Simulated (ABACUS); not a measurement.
## Energy of Rb along an even scaling of the cell

System: Rb (Im-3m, 1 atom in the cell).
Method: Kohn-Sham DFT of a periodic cell, PBE, PseudoDojo NC SR 0.4.1 PBE standard, no spin polarisation (ABACUS 3.10.1).

The 7 runs differ only in the geometry, by an even scaling of the cell at fixed fractional positions. The structure derives from an entry of the Crystallography Open Database.

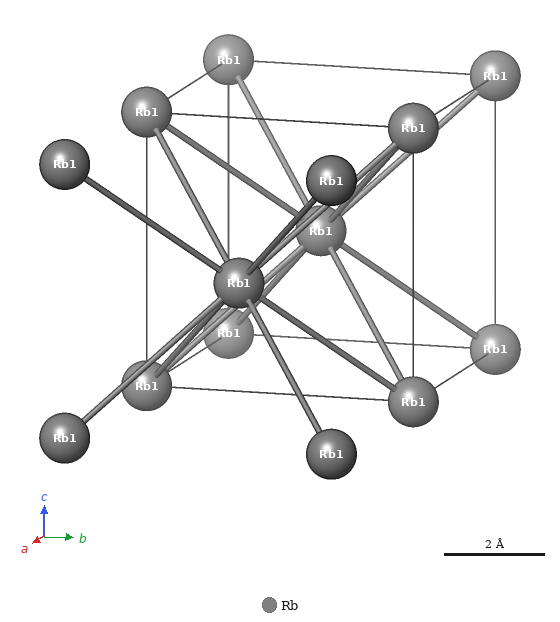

Figure 1. The structure of run 4 (ball-and-stick view of the cell 2 times as large as that of the calculation, set on its symmetry axes, repeated 2 × 1 × 1, seen slightly off an axis; atoms are numbered from 1 in the order of the input).

### The input of run 4
```
INPUT_PARAMETERS
suffix              Rb
calculation         scf
basis_type          pw
pseudo_dir          ./
symmetry            1
dft_functional      pbe
ecutwfc             47
pseudo_rcut         10
nspin               1
nbands              9
ks_solver           dav
smearing_method     fd
smearing_sigma      0.00367493
scf_thr             1e-08
scf_nmax            100
mixing_type         broyden
mixing_beta         0.7
cal_force           1
cal_stress          1
kpar                4
```

### File STRU of run 4
```
ATOMIC_SPECIES
Rb 85.4678 Rb.upf

LATTICE_CONSTANT
1.8897261246

LATTICE_VECTORS
-2.8025000000 2.8025000000 2.8025000000
2.8025000000 -2.8025000000 2.8025000000
2.8025000000 2.8025000000 -2.8025000000

ATOMIC_POSITIONS
Direct

Rb
0.0
1
0.0000000000 0.0000000000 0.0000000000 1 1 1
```

### File KPT of run 4
```
K_POINTS
0
Gamma
7 7 7 0 0 0
```

Command:
```bash
OMP_NUM_THREADS=1 mpirun -np 4 abacus > log
```

Lattice vectors (Å) and fractional positions of run 4:
```
  -2.802500    2.802500    2.802500
   2.802500   -2.802500    2.802500
   2.802500    2.802500   -2.802500
Rb  0.000000  0.000000  0.000000
```

Run 6 differs from it as follows:
```diff
--2.8025000000 2.8025000000 2.8025000000
-2.8025000000 -2.8025000000 2.8025000000
-2.8025000000 2.8025000000 -2.8025000000
+-2.8393792292 2.8393792292 2.8393792292
+2.8393792292 -2.8393792292 2.8393792292
+2.8393792292 2.8393792292 -2.8393792292
```

### Results, with one run withheld

| run | volume per atom (Å³) | free energy per atom, from the lowest run given (meV) | pressure (GPa) |
| --- | --- | --- | --- |
| 1 | 82.761 | 7.24 | 0.31 |
| 2 | 84.522 | 4.25 | 0.23 |
| 3 | 86.283 | 2.10 | 0.16 |
| 4 | 88.043 | 0.71 | 0.09 |
| 5 | 89.804 | 0.00 | 0.03 |
| 6 | 91.565 | ? | ? |
| 7 | 93.326 | 0.42 | −0.07 |

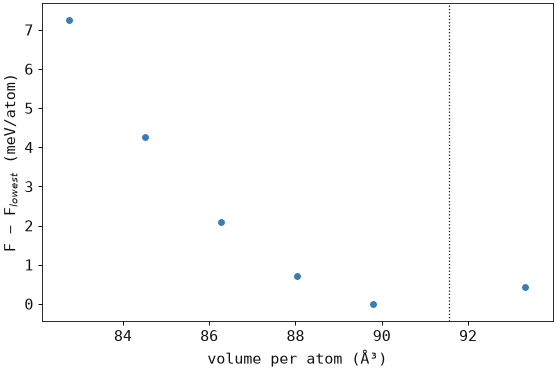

Figure 2. Free energy per atom of the runs given; the dotted line marks run 6.

Fit the runs given and predict run 6.

A cubic polynomial in V^(−2/3) (the Birch–Murnaghan form), fitted to the 6 runs given, misses them by under 0.01 meV per atom. With x = V^(−2/3) − 0.05080 Å⁻², it reads F = 1.1782 + 1932 x + 7.2011e+05 x² − 9.8566e+05 x³ (meV per atom). At run 6 it gives −0.07 meV per atom, and the run itself gives −0.08. The slope of the fit gives a pressure −dF/dV of −0.02 GPa there, and the run prints −0.02 GPa. The fit has its minimum at 90.905 Å³ per atom, where V d²F/dV² gives 2.78 GPa: the bulk modulus at this level, since symmetry fixes the shape and the positions.

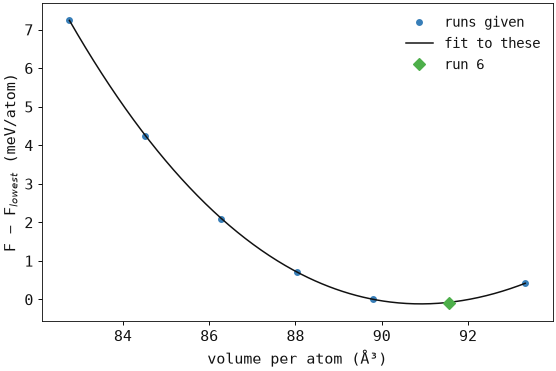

Figure 3. The fit and the withheld run.

### Some lines of the output (run 6)
```
[...]
                          Volume (Bohr^3) = 617.912
                             Volume (A^3) = 91.565
 E_Fermi        0.1479786713         2.0133531121
 E_Fermi        0.1452063594         1.9756338743
 E_Fermi        0.1437220681         1.9554390546
 E_Fermi        0.1429633371         1.9451159901
 E_KS(sigma->0) -54.1521180386       -736.7773640938
 E_Fermi        0.1429574793         1.9450362898
 final etot is -736.7813511 eV
 EFERMI = 1.9450362898 eV
 TOTAL-PRESSURE: -0.207960 KBAR
 !FINAL_ETOT_IS -736.7813510955438687 eV
```

Timing: 7 timed runs behind this (PBE equation of state) took 3.1 to 4.6 s of wall time each (median 4.1 s), on 4 MPI ranks of Intel Xeon Platinum 8488C (Sapphire Rapids). The hosts were shared with other jobs, which can slow a run.
